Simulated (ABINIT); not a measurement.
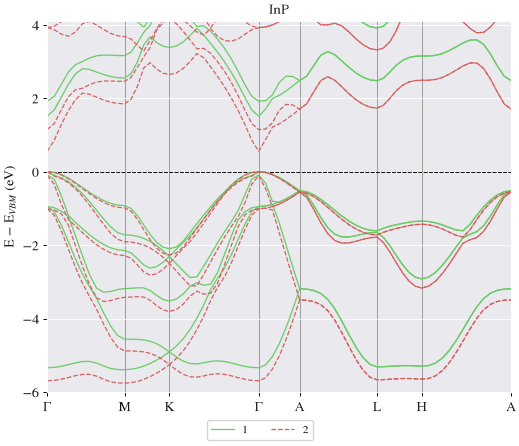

Band structures of wurtzite InP, space group P6_3mc, 4 atoms in the cell (a = 4.168 Å, c = 6.840 Å (hexagonal axes)), by two methods on the same cell. Each is counted from its own valence-band top.

Which curve is which? The methods: BP86, TB-mBJ.

Answer. 1 is TB-mBJ; 2 is BP86. TB-mBJ gives a gap of 1.51 eV along the path and BP86 gives a gap of 0.55 eV along the path.

Settings. TB-mBJ: JTH PAW LDA v2.0, no spin polarisation, no spin-orbit coupling, 5×5×3 k mesh, 707 eV cutoff, Fermi-Dirac smearing of 0.05 eV (ABINIT 10.8.3 (patched build)). BP86: JTH PAW PBE v2.0, no spin polarisation, no spin-orbit coupling, 7×7×4 k mesh, 599 eV cutoff, Fermi-Dirac smearing of 0.05 eV (ABINIT 10.8.3 (patched build)).

The PAW data sets were made with another functional. Spin-orbit coupling is left out, which matters for In. The usual form of InP is zincblende. TB-mBJ: the constant c of TB-mBJ comes from the pseudo density here, which moves gaps by up to 0.3 eV between sets of potentials. LDA, GGA and most meta-GGA functionals understate gaps.

Wall time of the runs with 4 atoms in the input: BP86 band structure, 3.3 min on one thread of Arm Neoverse V1; TB-mBJ band structure, 11 min on one thread of Arm Neoverse V2. Launch command: `abinit run.abi > log 2>&1`. The times give a sense of scale, and aren't a controlled comparison. The hosts were shared, so the times are rough.
